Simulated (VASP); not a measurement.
# ZnO: Born-charge calculation (part 2 of 2)

The same run, continued: ZnO (P1, 2 atoms in the cell); Kohn-Sham DFT of a periodic cell, PBEsol, VASP PAW PBE potentials, recommended, no spin polarisation (VASP 6.6.1); cutoff 520 eV, 10×10×10 k-mesh, Gaussian smearing of 0.02 eV. The structure derives from a Materials Project entry. It belongs to a series of runs on one base structure; here: all atoms moved at random, sigma 0.1 A a component, cell strained at random, sigma 0.03.

Geometry of the input (Å; fractional positions):
```
-0.0780  2.1601  2.1803
2.1598  -0.1104  2.2127
2.1237  2.1564  -0.0743
Zn 0.9846  0.0169  0.9781
O  0.5154  0.4831  0.5219
```

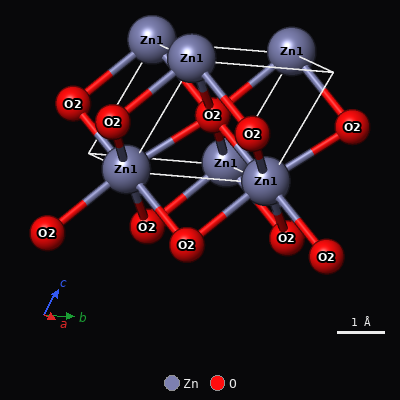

**Figure 1.** The input geometry (ball-and-stick view of the reduced cell, seen at an oblique angle; bonded neighbours outside the cell are drawn too; atoms are numbered from 1 in the order of the input).

Parts of OUTCAR, continued
```
 k-point    24 :      -0.3000    0.2000   -0.0000
  band No.  band energies     occupation
      1     -15.0855      2.00000
      2      -4.5075      2.00000
      3      -3.6343      2.00000
      4      -3.5277      2.00000
      5      -2.8266      2.00000
      6      -2.7317      2.00000
      7      -1.7369      2.00000
      8      -0.2121      2.00000
      9       1.6118      2.00000
     10       7.6697      0.00000
     11      10.5064      0.00000
     12      11.9949      0.00000
     13      15.4537      0.00000

 [... further k-points ...]

  FORCE on cell =-STRESS in cart. coord.  units (eV):
  Direction    XX          YY          ZZ          XY          YZ          ZX
  --------------------------------------------------------------------------------------
  -------------------------------------------------------------------------------------
  Total       -1.9577694     -1.2835359     -2.0213912      0.5427680      0.4692338      0.1655881
  in kB     -145.6664903    -95.5006106   -150.4002260     40.3842823     34.9130211     12.3204691
  external PRESSURE =    -130.5224423 kB  Pullay stress =       0.0000000 kB

 VOLUME and BASIS-vectors are now :
 -----------------------------------------------------------------------------
  energy-cutoff  :      520.00
  volume of cell :       21.53
      direct lattice vectors                 reciprocal lattice vectors
    -0.077955480  2.160057650  2.180264010    -0.221200420  0.225673982  0.227168545
     2.159775790 -0.110361690  2.212670220     0.225788604 -0.214757328  0.220840075
     2.123708670  2.156396730 -0.074294560     0.233131531  0.226688438 -0.216251891

 POSITION                                       TOTAL-FORCE (eV/Angst)
 -----------------------------------------------------------------------------------
      2.03687      4.23409      2.11130         0.010668      0.212606      0.000680
      2.11164      2.18541      2.15399        -0.010668     -0.212606     -0.000680
 -----------------------------------------------------------------------------------
    total drift:                               -0.000546      0.000383      0.000569

  FREE ENERGIE OF THE ION-ELECTRON SYSTEM (eV)
  ---------------------------------------------------
  free  energy   TOTEN  =        -9.3452769977 eV

  energy  without entropy=       -9.3452769977  energy(sigma->0) =       -9.34527700

 HEAD OF MICROSCOPIC STATIC DIELECTRIC TENSOR (INDEPENDENT PARTICLE, excluding Hartree and local field effects)
 ------------------------------------------------------
           6.496982     0.154409     0.075522
           0.153841     6.544429     0.124448
           0.075654     0.124600     6.533588
 ------------------------------------------------------

 Free energy of the ion-electron system (eV)
  ---------------------------------------------------
  ---------------------------------------------------
  free energy    TOTEN  =        -0.33398348 eV

  energy without entropy =       -0.33398348

------------------------ aborting loop because EDIFF is reached ----------------------------------------

--------------------------------------- Ionic step        2  -------------------------------------------

------------------------ aborting loop because EDIFF is reached ----------------------------------------

--------------------------------------- Ionic step        3  -------------------------------------------

------------------------ aborting loop because EDIFF is reached ----------------------------------------

 PIEZOELECTRIC TENSOR FIELD DIRECTION 3  (e Angst)
 -----------------------------------------------------------------------------
    -0.00191  0.00820 -0.00756           ( -0.00520  0.00036 -0.00022)
     0.00820  0.01533 -0.14237           (  0.00036 -0.00551  0.00491)
    -0.00756 -0.14237 -0.02457           ( -0.00022  0.00491 -0.01010)

 PIEZOELECTRIC TENSOR FIELD DIRECTION 3  (C/m^2)
 -----------------------------------------------------------------------------
    -0.00142  0.00610 -0.00563
     0.00610  0.01141 -0.10593
    -0.00563 -0.10593 -0.01828

--------------------------------------- Ionic step        4  -------------------------------------------

------------------------ aborting loop because EDIFF is reached ----------------------------------------

--------------------------------------- Ionic step        5  -------------------------------------------

------------------------ aborting loop because EDIFF is reached ----------------------------------------

--------------------------------------- Ionic step        6  -------------------------------------------

------------------------ aborting loop because EDIFF is reached ----------------------------------------

--------------------------------------- Ionic step        7  -------------------------------------------

------------------------ aborting loop because EDIFF is reached ----------------------------------------

--------------------------------------- Ionic step        8  -------------------------------------------

------------------------ aborting loop because EDIFF is reached ----------------------------------------

--------------------------------------- Ionic step        9  -------------------------------------------

 Free energy of the ion-electron system (eV)
  ---------------------------------------------------
  ---------------------------------------------------
  free energy    TOTEN  =        -0.35588427 eV

  energy without entropy =       -0.35588427

------------------------ aborting loop because EDIFF is reached ----------------------------------------

 INTERNAL STRAIN TENSOR  FOR ION    2  DIRECTION 3   (eV/Angst):
 -----------------------------------------------------------------------------
    -0.00704  0.01479 -0.02292
    -0.00944 -0.29363 -0.05769
    -0.03891 -0.08623 -0.72966

 MACROSCOPIC STATIC DIELECTRIC TENSOR (including local field effects in DFT)
 ------------------------------------------------------
           6.377425     0.161886     0.076957
           0.161344     6.429986     0.130896
           0.077085     0.131041     6.416504
 ------------------------------------------------------

 PIEZOELECTRIC TENSOR (including local field effects)  for field in x, y, z        (e  Angst)
          XX          YY          ZZ          XY          YZ          ZX
  --------------------------------------------------------------------------------
  x    -0.00300     0.00626    -0.01770    -0.14467     0.00796     0.01674
  y    -0.08458     0.14448    -0.08049    -0.00690     0.01542     0.00759
  z    -0.00191     0.01533    -0.02457     0.00820    -0.14237    -0.00756

 PIEZOELECTRIC TENSOR (including local field effects)  for field in x, y, z        (C/m^2)
          XX          YY          ZZ          XY          YZ          ZX
  --------------------------------------------------------------------------------
  x    -0.00224     0.00466    -0.01317    -0.10764     0.00592     0.01245
  y    -0.06293     0.10750    -0.05989    -0.00514     0.01147     0.00565
  z    -0.00142     0.01141    -0.01828     0.00610    -0.10593    -0.00563

 BORN EFFECTIVE CHARGES (including local field effects) (in |e|, cummulative output)
 ---------------------------------------------------------------------------------
 ion    1
    1     2.46608    -0.04194    -0.01374
    2    -0.04234     2.40667    -0.04032
    3    -0.01328    -0.03920     2.44297
 ion    2
    1    -2.46608     0.04194     0.01374
    2     0.04234    -2.40667     0.04032
    3     0.01328     0.03920    -2.44297

 INTERNAL STRAIN TENSOR FOR ION    2 for displacements in x,y,z  (eV/Angst):
          X           Y           Z          XY          YZ          ZX
  --------------------------------------------------------------------------------
  x     0.59456    -0.43141     0.02317    -0.34274     0.02456    -0.02605
  y    -0.20460     8.60182     0.06511    -0.27253    -0.22854    -0.01504
  z    -0.00704    -0.29363    -0.72966    -0.00944    -0.08623    -0.02292

 SECOND DERIVATIVES (NOT SYMMETRIZED)
 ------------------------------------
               1X          1Y          1Z          2X          2Y          2Z
  1X    -1.067734    0.188373    0.001985    1.067734   -0.188373   -0.001985
  1Y     0.189036   -2.761042    0.005009   -0.189036    2.761042   -0.005009
  1Z     0.002160    0.005001    0.105108   -0.002160   -0.005001   -0.105108
  2X     1.087289   -0.171312   -0.002321   -1.087289    0.171312    0.002321
  2Y    -0.173069    2.773313   -0.008070    0.173069   -2.773313    0.008070
  2Z    -0.002310   -0.007915   -0.090837    0.002310    0.007915    0.090837

 Eigenvectors and eigenvalues of the dynamical matrix
 ----------------------------------------------------

   1 f  =    7.281863 THz    45.753295 2PiTHz  242.896806 cm-1    30.115352 meV
             X         Y         Z           dx          dy          dz
      2.036873  4.234094  2.111296    -0.046321    0.440374   -0.000911
      2.111645  2.185407  2.153993     0.091237   -0.891961    0.002311

   2 f  =    4.500740 THz    28.278981 2PiTHz  150.128516 cm-1    18.613555 meV
             X         Y         Z           dx          dy          dz
      2.036873  4.234094  2.111296    -0.437501   -0.042492    0.001073
      2.111645  2.185407  2.153993     0.893370    0.093115   -0.002372

   3 f  =    0.041050 THz     0.257924 2PiTHz    1.369274 cm-1     0.169768 meV
             X         Y         Z           dx          dy          dz
      2.036873  4.234094  2.111296    -0.018533    0.159078   -0.867835
      2.111645  2.185407  2.153993    -0.009848    0.078180   -0.463685

   4 f/i=    0.000753 THz     0.004733 2PiTHz    0.025125 cm-1     0.003115 meV
             X         Y         Z           dx          dy          dz
      2.036873  4.234094  2.111296     0.546392   -0.697087   -0.137293
      2.111645  2.185407  2.153993     0.270358   -0.344918   -0.067930

   5 f/i=    0.024503 THz     0.153959 2PiTHz    0.817346 cm-1     0.101338 meV
             X         Y         Z           dx          dy          dz
      2.036873  4.234094  2.111296     0.712432    0.541303    0.082949
      2.111645  2.185407  2.153993     0.346944    0.265757    0.039424

   6 f/i=    1.335131 THz     8.388876 2PiTHz   44.535177 cm-1     5.521656 meV
             X         Y         Z           dx          dy          dz
      2.036873  4.234094  2.111296    -0.000561    0.004476   -0.470245
      2.111645  2.185407  2.153993     0.002300    0.005241    0.882506

--------------------------------------------------------------------------------------------------------

 MACROSCOPIC STATIC DIELECTRIC TENSOR IONIC CONTRIBUTION
 ------------------------------------------------------
          47.848756     1.920153    -0.415548
           1.920153    17.694053    -0.349117
          -0.415548    -0.349117     0.009882
 ------------------------------------------------------

 ELASTIC MODULI CONTR FROM IONIC RELAXATION (kBar)
 Direction    XX          YY          ZZ          XY          YZ          ZX
 --------------------------------------------------------------------------------
 XX         -27.2527     35.4927      0.0309     14.0959     -1.1210      1.8440
 YY          35.4927  -1970.8066    -22.2003     68.0616     52.5729      1.2438
 ZZ           0.0309    -22.2003     -0.2552      0.9791      0.5898      0.0399
 XY          14.0959     68.0616      0.9791    -11.1713     -1.7153     -1.1175
 YZ          -1.1210     52.5729      0.5898     -1.7153     -1.4036     -0.0210
 ZX           1.8440      1.2438      0.0399     -1.1175     -0.0210     -0.1317
 --------------------------------------------------------------------------------

 PIEZOELECTRIC TENSOR IONIC CONTR  for field in x, y, z        (C/m^2)
          XX          YY          ZZ          XY          YZ          ZX
  --------------------------------------------------------------------------------
  x    -1.05972    -0.11332    -0.01600     0.61517    -0.00393     0.07453
  y     0.06531    -5.54859    -0.06298     0.21155     0.14779     0.00593
  z     0.00717     0.10560     0.00132    -0.00887    -0.00276    -0.00070
```

CONTCAR
```
ZnO
   1.00000000000000
    -0.0779554800000000    2.1600576500000002    2.1802640100000001
     2.1597757899999999   -0.1103616900000000    2.2126702200000001
     2.1237086700000001    2.1563967300000000   -0.0742945600000000
  Zn              O
     1     1
Direct
     0.9845877400000020    0.0168589399999988    0.9781076000000013
     0.5154122599999980    0.4831410600000012    0.5218923999999987

  0.00000000E+00  0.00000000E+00  0.00000000E+00
  0.00000000E+00  0.00000000E+00  0.00000000E+00
```

Key numbers

```json
{"quantity": "outcome", "value": "converged"}
{"quantity": "space group (tolerance 0.01 Å)", "value": "P1 (1)"}
{"quantity": "electrons treated", "value": "18"}
{"quantity": "Fermi energy of the self-consistent step", "value": "1.814 eV"}
{"quantity": "gap on the k-point mesh", "value": "0.33 eV"}
{"quantity": "ε∞ (xx, yy, zz)", "value": "6.38, 6.43, 6.42"}
{"quantity": "hardware", "value": "1 thread of AMD EPYC (Zen 3), 360 GiB of memory available, shared host"}
{"quantity": "wall time", "value": "51 min"}
{"quantity": "peak memory", "value": "0.51 GiB"}
```
